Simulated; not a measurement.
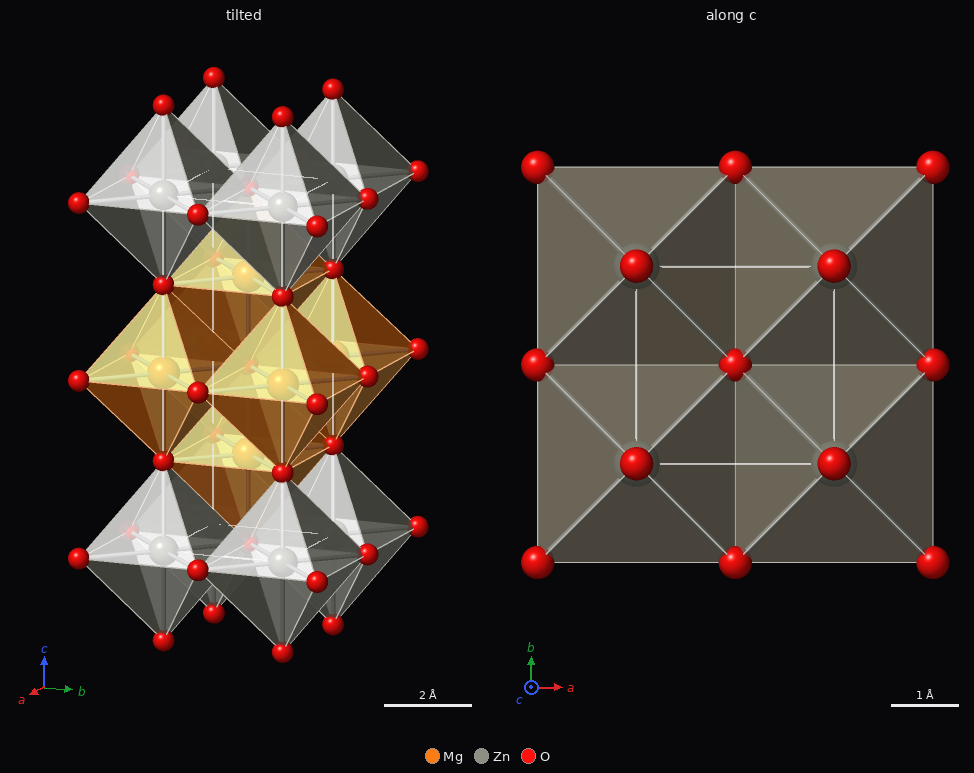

The image is a polyhedral drawing of a crystal, viewed slightly off an axis and along the c axis. Thin lines show the conventional unit cell, with boundary atoms drawn in all their periodic places. A few atoms beyond the faces are included.

Mg3ZnO4, space group P4/mmm (No. 123), a = 2.987 Å, b = 2.987 Å, c = 8.439 Å, α = 90.00°, β = 90.00°, γ = 90.00°. The model was built from a structure listed in the Materials Project. Earlier steps of the study, as a rule a relaxation of our own, may have changed the cell and positions, so they can lie some per cent off the listed ones. A calculation with the program used it as input.

This one geometry was computed with an electronic-structure code (DFT, plane waves, PAW) at four levels of theory: r2SCAN, HSE06, PBE and PBE0. It was relaxed beforehand with r2SCAN.

**Which level gives the highest pressure at this volume, and what does that say about its equilibrium volume?**

Highest: PBE (6.2 GPa), which points to the largest equilibrium volume. Lowest, with the smallest volume: r2SCAN (0.0 GPa), HSE06 (-0.1 GPa) and PBE0 (0.0 GPa). Levels within 0.5 GPa of each other can't be told apart.

**How does the band gap change with the level of theory?**

PBE: a gap of 2.67 eV, indirect; r2SCAN: a gap of 3.37 eV, indirect; HSE06: a gap of 4.53 eV, indirect; PBE0: a gap of 5.26 eV, indirect.

**Collect the results in a table.**

| level | cutoff (eV) | k-mesh of the run's cell | gap (eV) | pressure (GPa) |
| --- | --- | --- | --- | --- |
| r2SCAN | 500 | 8×8×4 | 3.37 | 0.0 |
| HSE06 | 420 | 6×6×2 | 4.53 | -0.1 |
| PBE | 420 | 8×8×4 | 2.67 | 6.2 |
| PBE0 | 420 | 6×6×2 | 5.26 | 0.0 |

Gaps are taken on the k-mesh, the band path or extra points of each run.

Wall times with 8 atoms in the input: PBE band structure, 4.2 s; r2SCAN single point, 6.9 s; HSE06 single point, 60 s; PBE0 single point, 61 s. They ran on 4 threads of Arm Neoverse V1. Launch command: `dft run input.yaml --threads 4 --pin off --max-ram 5529MiB --backend cpu --events-out ev --progress --plain --runs-dir out`. This isn't a like-for-like benchmark. The hosts were shared, and the program was a development build.
